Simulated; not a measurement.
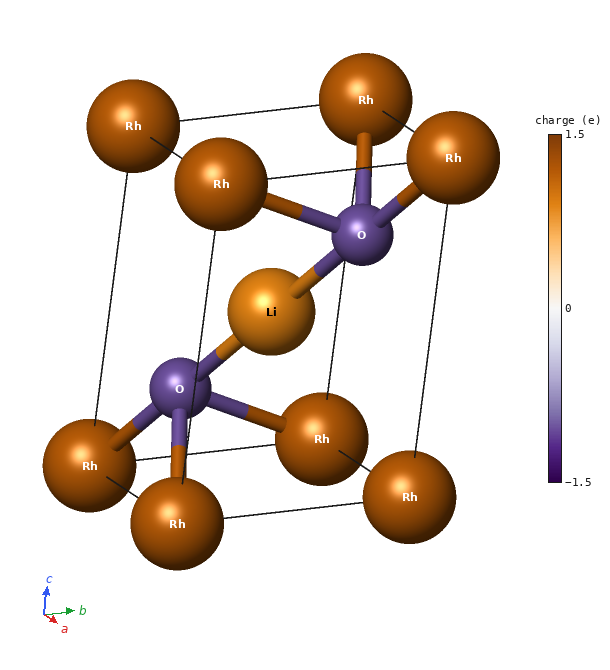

Figure: ball-and-stick view slightly off an axis. The frame is the cell (the run's own, in a reduced setting); atoms at its boundary are shown with their periodic copies. The atoms of this LiRhO2 cell are coloured by their Bader charge.

Theory: DFT, PAW plane waves, PBE, spin-orbit. Numerical settings: a cutoff energy of 420 eV, k-points about 0.35 Å⁻¹ apart, Fermi-Dirac smearing of 0.1 eV, spinor wavefunctions.

What charges do the elements carry?

Most positive: Rh; most negative: O. Charges: about Li +0.9 e; Rh +1.2 e; O -1.0 e.

The picture shows a structure as deposited in the Crystallography Open Database, scaled to 97.5 % of the listed volume; the geometry isn't optimised. It went into a calculation with the program.

At this level of theory the cell isn't at rest (force components up to 1.0 eV/Å), so its distances can differ from those at equilibrium, the more so the softer the solid.

Cost: the run behind this (4 atoms in its input) needed 56 s on 2 threads (processor not recorded). The program was a development build.
